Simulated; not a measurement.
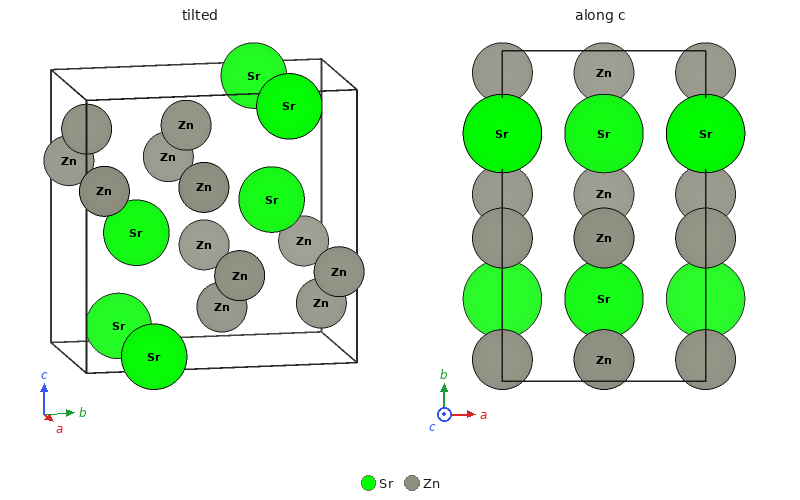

View slightly off an axis and along the c axis, drawn as a spheres-only model. Atoms at the boundary of the conventional unit cell (the box) are drawn once for each face, edge or corner they touch.

SrZn2, space group Imma (No. 74), a = 4.779 Å, b = 7.775 Å, c = 7.806 Å, α = 90.00°, β = 90.00°, γ = 90.00°. The model was built from a structure as deposited in the Crystallography Open Database. Earlier steps of the study may have refined or changed the cell and positions. The program was used for an electronic-structure calculation on it.

This one geometry was computed with an electronic-structure code (DFT, plane waves, PAW) at three levels of theory: LDA, r2SCAN and PBE.

Which level gives the highest pressure at this volume, and what does that say about its equilibrium volume?

Answer. Highest: PBE (0.0 GPa), which points to the largest equilibrium volume. Lowest, with the smallest volume: LDA (-4.5 GPa). Levels within 0.5 GPa of each other can't be told apart.

How does the band gap change with the level of theory?

Answer. All levels give a metal.

Collect the results in a table.

Answer.
| level | cutoff (eV) | k-mesh of the run's cell | gap (eV) | pressure (GPa) |
| --- | --- | --- | --- | --- |
| LDA | 420 | 10×10×10 | metal | -4.5 |
| r2SCAN | 500 | 10×10×10 | metal | -1.2 |
| PBE | 420 | 10×10×10 | metal | 0.0 |

Gaps are taken on the k-mesh or band path of each run.

Wall time of the runs with 6 atoms in the input: LDA single point, 5.5 min; PBE single point, 5.8 min; r2SCAN single point, 11 min. They ran on one thread of Arm Neoverse V1. Launch command: `dft run input.yaml --threads 1 --pin off --max-ram 2560MiB --backend cpu --events-out ev --progress --plain --runs-dir out`. The times give a sense of scale, and aren't a controlled comparison. The hosts were shared with other jobs. The program was a development build.
